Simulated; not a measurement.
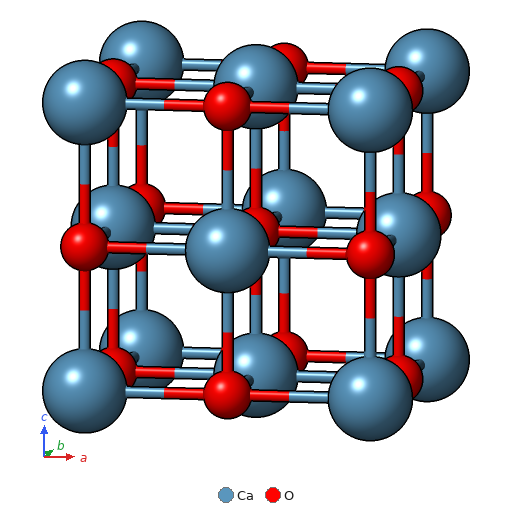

System: CaO, space group Fm-3m (No. 225). The picture shows the conventional cell.

Starting cell:
```yaml
crystal:
  lattice:
    - [0.00000, 2.29848, 2.29848]
    - [2.29848, 0.00000, 2.29848]
    - [2.29848, 2.29848, 0.00000]
  atoms:
    - { symbol: Ca, position: [0.00000, 0.00000, 0.00000] }
    - { symbol: O, position: [0.50000, 0.50000, 0.50000] }
```

How it was computed, with an electronic-structure code: optical phonons of an insulator on the approach to the zone centre along x, y and z with the field of polar modes, imaginary frequencies are negative; plane waves with PAW datasets. Level: PBEsol, no spin polarisation.

- wave cutoff: 420 eV
- k mesh: 8×8×8
- occupations: fixed
- pressure: 16 GPa

Predict the polar optical modes, transverse and longitudinal, approaching the zone centre along x.

The transverse (TO, twofold) lines lie at 351.2 and the longitudinal (LO) ones at 620.2 cm⁻¹, the same along x, y and z by the cubic symmetry.

| at | frequency (cm⁻¹) | degeneracy | dipole strength ((D/Å)²/amu) |
| --- | --- | --- | --- |
| x | 351.2 | 2 | 23.4 |
| x | 620.2 | 1 | 11.7 |

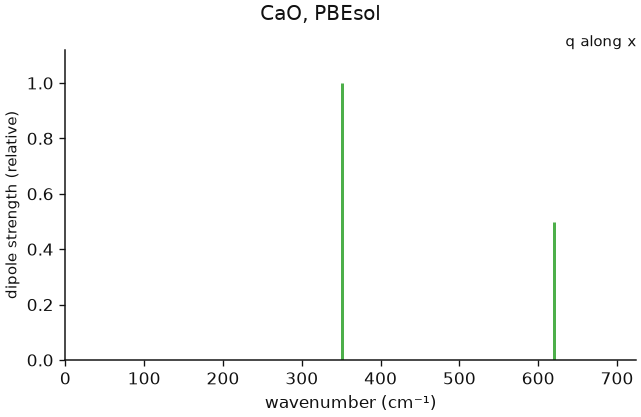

The spectrum is scaled to its strongest line.

Cost: the PBEsol phonon run behind this took 14 s (wall time) on one thread (processor not recorded). Launch command: `dft run input.yaml --threads 1 --pin off --max-ram 1228MiB --backend cpu --events-out ev --progress --plain --runs-dir out`. The program was a development build.
